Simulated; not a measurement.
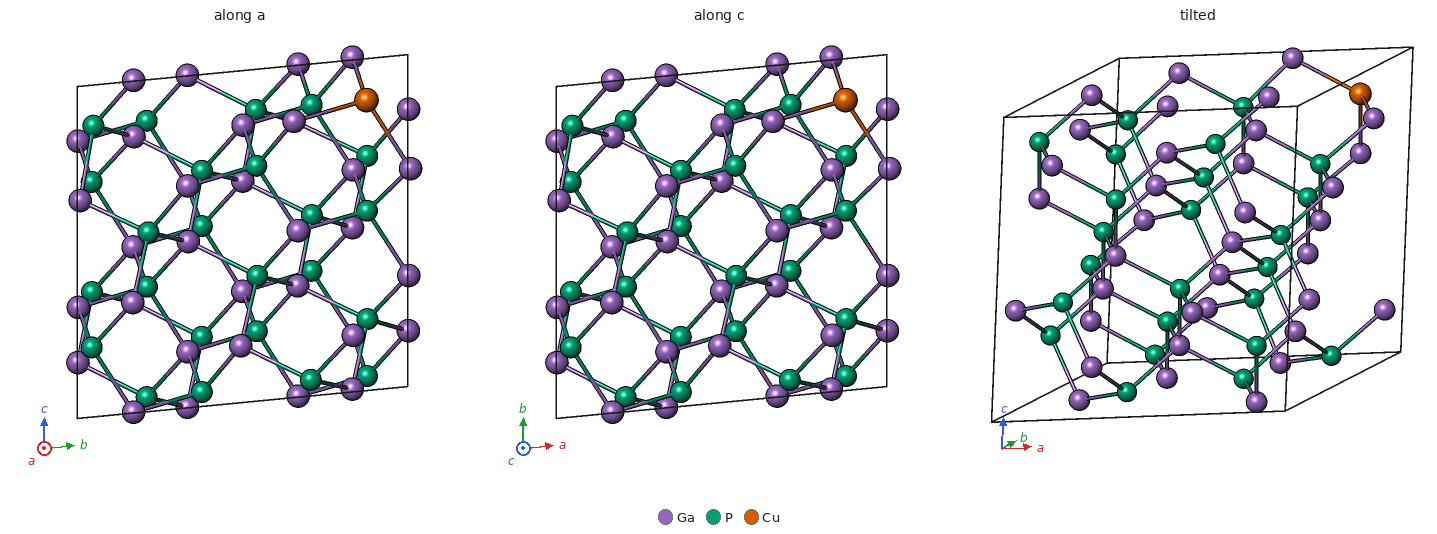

An orthographic ball-and-stick view of the structure, along the a axis, along the c axis and slightly off an axis. The lines enclose the simulation cell; boundary atoms appear with their images.

The solid is Ga₂₄CuP₂₄. Space group R3 (No. 146), lattice rhombohedral (trigonal R). Content of the cell: 24 Ga, 1 Cu, 24 P (Z = 1). Cu is linked to three Ga and three P. Counting contacts within bonding distance, the coordination numbers are Ga 4 to 5 (mean 4.1) and P 4 to 5 (mean 4.1). The bonds build a three-dimensional framework.

The initial geometry was a structure listed in the Materials Project, repeated into a supercell with a point defect put in. The atoms were relaxed in a fixed cell with DFT PBE, scalar-relativistic, plane waves, PAW.

The PBE relaxation behind this (49 atoms in its input) needed 87 s of wall time on 4 threads of Intel Xeon 6975P-C (Granite Rapids), with a peak memory of 5 GiB. The host was shared, so the time is rough. The program was a development build.
